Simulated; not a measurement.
Consider W₃O.

```xyz
8
Lattice="4.8313 0.0000 0.0000 0.0000 4.8313 0.0000 0.0000 0.0000 4.8313" Properties=species:S:1:pos:R:3 pbc="T T T"
W     2.4157    3.6235    0.0000
W     0.0000    2.4157    3.6235
W     1.2078    0.0000    2.4157
W     2.4157    1.2078    0.0000
W     0.0000    2.4157    1.2078
W     3.6235    0.0000    2.4157
O     2.4157    2.4157    2.4157
O     0.0000    0.0000    0.0000
```

Space group Pm-3n; a structure from a database of computed crystals, not necessarily the ambient phase.

The calculation used DFT PBEsol, scalar-relativistic, plane waves, PAW.

### What can the converged valence pseudo-density and electron localisation function tell about the bonding?

W–W (2.42 Å): ρ at the midpoint is about 0.73 e/Å³; the ELF is about 0.40 at the midpoint.
W–O (2.70 Å): ρ at the midpoint is about 0.22 e/Å³; the ELF is about 0.10 at the midpoint: no localised pair shows between them.

### Does the calculation give a band gap?

It has no gap at the Fermi level in this calculation; for some compounds with open d or f shells that is a failure of the functional, or of the magnetic order tried, and not a property.

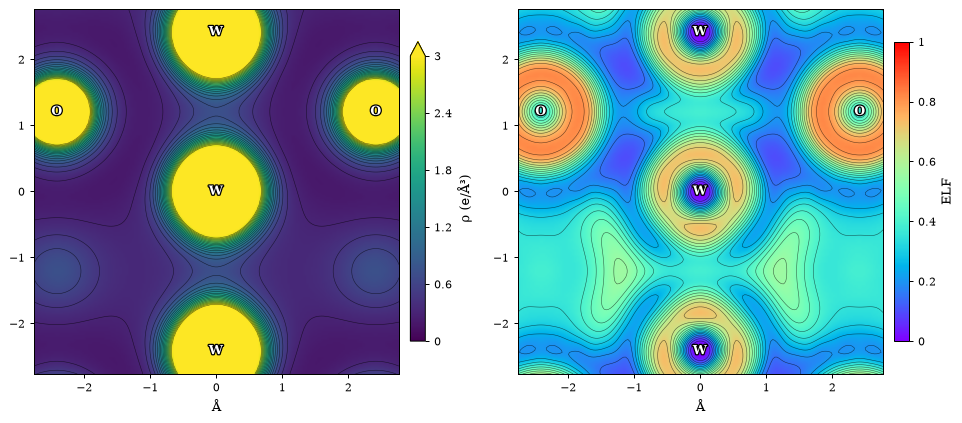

Computed valence pseudo-density and electron localisation function on the (100) plane of the conventional cell, in this order. 

The density is the valence pseudo-density of a PAW calculation; it isn't the true density close to the nuclei.

Cost: a run of the PBEsol single point behind this (8 atoms in its input) took 26 s of wall time on 2 threads of Intel Xeon at 2.5 GHz (Skylake/Cascade Lake), with a peak memory of 0.52 GiB. Launch command: `dft run input.yaml --threads 2 --pin off --max-ram 5120MiB --backend cpu --events-out ev --progress --plain --runs-dir out`. The host was shared, so the time is rough. The program was a development build.
